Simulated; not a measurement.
# Calculations on Al9Ga9N17

### Relaxation

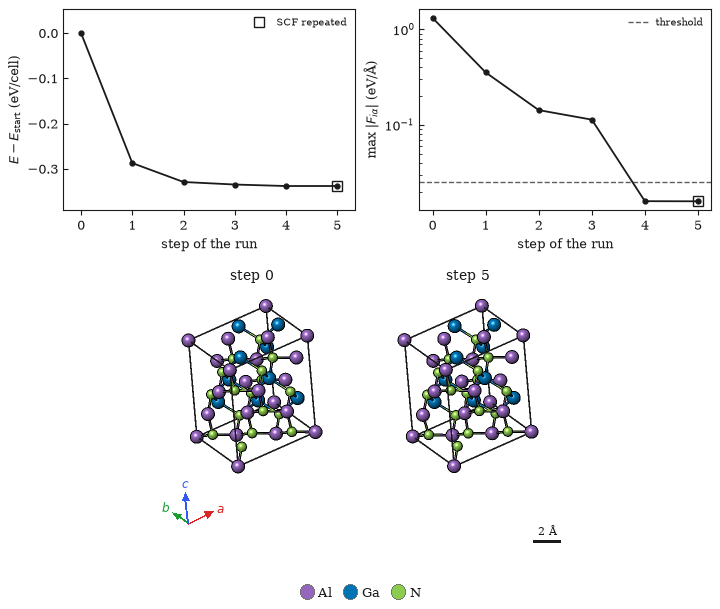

First and last geometry of a relaxation of a defect cell of composition Al9Ga9N17 (cell charge +1), with the history of the run. Style: ball-and-stick. Shown: the cell of the calculation, slightly off an axis.

Case: N vacancy (site c), charge +1, atoms relaxed at the host's cell.

Theory: DFT PBE, scalar-relativistic, plane waves, PAW. Settings: plane-wave cutoff 420 eV; k-point mesh 2 × 2 × 2; occupations gaussian; smearing width 0.01 eV; mesh shifted by (0.5, 0.5, 0.5); no spin polarisation; atoms relaxed in a fixed cell; force threshold 0.025 eV/Å; at most 45 steps.

**Did the run converge, and what did it change?**

It converged. The largest moves, 0.11 Å, are those of Al atoms. Largest moves by element: Al 0.11 Å, N 0.06 Å, Ga 0.02 Å. The cell doesn't change. Near-neighbour distances that change, for instance: Ga–N 1.996 → 1.961 Å, Al–N 1.918 → 1.888 Å, Al–N 1.890 → 1.920 Å, Al–N 1.898 → 1.882 Å. Among the angles between lasting bonds that change: Al–N–Ga 109.0° → 114.2°, N–Al–N 110.4° → 115.5°, Al–N–Al 111.2° → 107.8°. Over 4 accepted moves (5 points after the start) the energy falls by 0.338 eV per cell of the calculation. Largest force component: 1.3 eV/Å at the start, 0.016 eV/Å at the end. 1 step only repeated the SCF at the same geometry.

Limits of the set-up: the periodic images lie only 7.5 Å apart, so the values are limited by the cell's size; the cell is charged, on a uniform background, and energies carry no finite-size correction.

### Relaxation

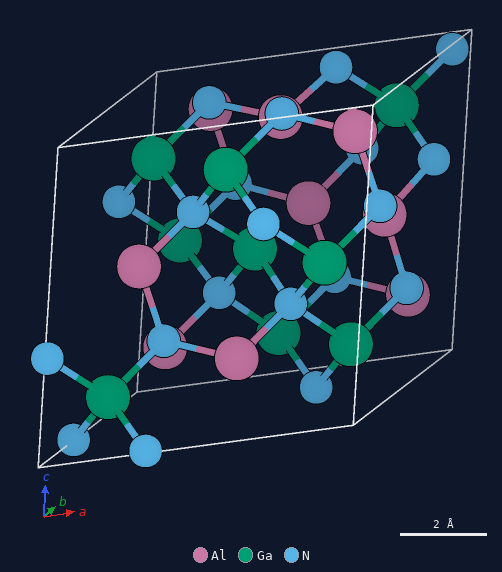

Starting structure of a defect cell of composition Al$_{9}$Ga$_{9}$N$_{17}$ (cell charge +2). Style: ball-and-stick. Shown: the cell of the calculation (origin shifted), slightly off an axis.

Case: N vacancy (site c), charge +2, atoms relaxed at the host's cell.

Theory: DFT PBE, scalar-relativistic, plane waves, PAW.

Set-up: plane-wave cutoff 420 eV; k-point mesh 2 × 2 × 2; occupations gaussian; smearing width 0.01 eV; mesh shifted by (0.5, 0.5, 0.5); collinear spin; atoms relaxed in a fixed cell; force threshold 0.025 eV/Å; at most 45 steps.

```
CELL_PARAMETERS angstrom
0.00000 5.49445 -5.14278
4.75833 -2.74722 -5.14278
-4.75833 -2.74722 -5.14278
ATOMIC_POSITIONS crystal
Al 0.99961 0.00198 0.00198
Al 0.33434 0.66767 0.99907
Al 0.99422 0.32756 0.67951
Al 0.66865 0.33294 0.00198
Al 0.33434 0.99907 0.66767
Al 0.99422 0.67951 0.32756
Al 0.66574 0.66767 0.66767
Al 0.34617 0.32756 0.32756
Al 0.66865 0.00198 0.33294
Ga 0.95115 0.28449 0.28449
Ga 0.27917 0.94394 0.27750
Ga 0.94417 0.61250 0.94394
Ga 0.61061 0.61250 0.27750
Ga 0.27917 0.27750 0.94394
Ga 0.94417 0.94394 0.61250
Ga 0.61223 0.94556 0.94556
Ga 0.27815 0.61148 0.61148
Ga 0.61061 0.27750 0.61250
N 0.40717 0.07206 0.40752
N 0.07419 0.74050 0.07206
N 0.73873 0.74050 0.40752
N 0.40717 0.40752 0.07206
N 0.07419 0.07206 0.74050
N 0.74075 0.07409 0.07409
N 0.40610 0.73943 0.73943
N 0.73873 0.40752 0.74050
N 0.12396 0.12645 0.12645
N 0.45726 0.79059 0.12314
N 0.12275 0.45608 0.78784
N 0.79311 0.45730 0.12645
N 0.45726 0.12314 0.79059
N 0.12275 0.78784 0.45608
N 0.78981 0.79059 0.79059
N 0.45450 0.45608 0.45608
N 0.79311 0.12645 0.45730
```

> Where does the relaxation end?

After 6 geometry steps the energy has fallen by 0.538 eV per cell of the calculation. Largest force component: 1.4 eV/Å at the start, 0.0059 eV/Å at the end. The atom that moves furthest is Ga10 (0.31 Å along [−1 −1 −1]). By element the largest moves are Ga 0.31 Å, Al 0.13 Å, N 0.04 Å. The lattice vectors keep their values. Some distances before and after: Ga10–N27 1.961 → 1.901 Å, Al3–N29 1.882 → 1.855 Å, Al3–N23 1.888 → 1.862 Å, Ga16–N24 1.983 → 2.004 Å. Bond angles that change, for instance: Al1–N27–Ga10 112.1° → 103.3°, N27–Ga10–N30 106.8° → 114.8°, N20–Al6–N32 109.7° → 113.0°.

History of the run:

| step | E − E(0), meV/atom | largest force component, eV/Å |
| --- | --- | --- |
| 0 | 0.00 | 1.3743 |
| 1 | -11.78 | 0.9390 |
| 2 | -13.69 | 0.4967 |
| 3 | -15.28 | 0.0762 |
| 4 | -15.35 | 0.0572 |
| 5 | -15.37 | 0.0310 |
| 6 | -15.38 | 0.0059 |

After the run, drawn alike:

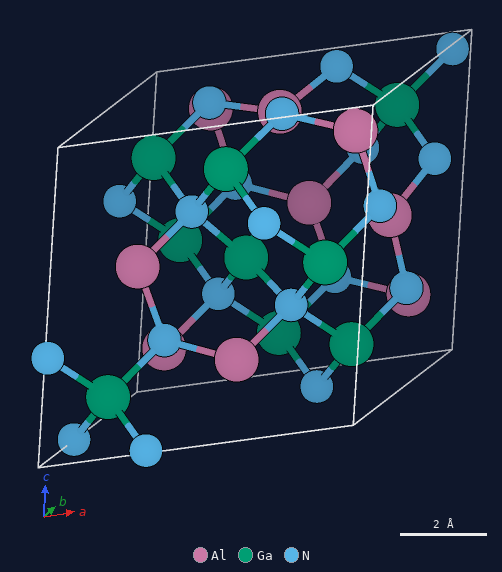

Limits of the set-up: the periodic images lie only 7.5 Å apart, so the values are limited by the cell's size; the cell is charged, on a uniform background, and energies carry no finite-size correction.

### Defect

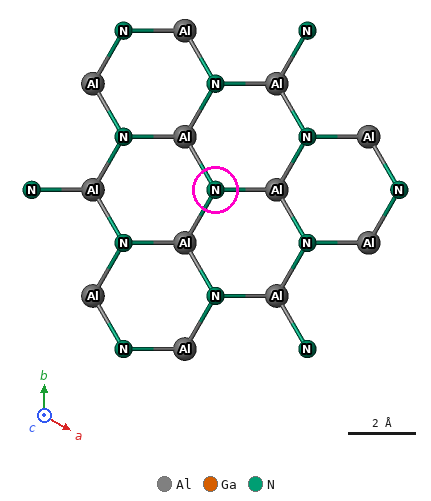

Perfect AlGaN₂. A ball-and-stick model of the atoms within 6.0 Å of one point, in a slice 3.4 Å thick across the line of sight, seen along the c axis.

These are results of DFT PBE, scalar-relativistic, plane waves, PAW, not measurements. Set-up: plane-wave cutoff 420 eV; k-point mesh 2 × 2 × 2; occupations gaussian; smearing width 0.01 eV; mesh shifted by (0.5, 0.5, 0.5); no spin polarisation. The cell is small and the k-mesh coarse, so the numbers are rough. A uniform background neutralises the charged cell. The axes drawn are those of the host's conventional cell.

A nitrogen atom is taken out (a vacancy) at the ringed place, in charge state +3. The supercell has 36 sites, and the atoms are relaxed at the host's cell.

How do the neighbours respond?

Around the empty N site the host had 3 Al at 1.92 Å, 1 Ga at 1.98 Å; after relaxation the nearest atoms are 3 Al at 2.32 Å, 1 Ga at 2.48 Å. Of the host's atoms, a gallium atom moves furthest from its site, by 0.50 Å.

The relaxed defect, seen from the same direction:

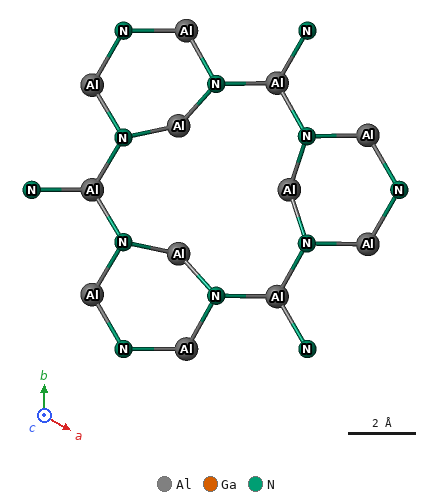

Wall-clock times, where recorded: PBE single point (36 atoms), 8.2 s on 4 threads of Arm Neoverse V1; PBE relaxation (3 runs, 35 atoms), 34 to 82 s each on 4 threads of Arm Neoverse V2. Launch command: `dft run input.yaml --threads 4 --pin off --max-ram 6144MiB --backend cpu --events-out ev --progress --plain --runs-dir out`. Each time covers all that its run computed. The machines were shared with other jobs. The program was a development build.
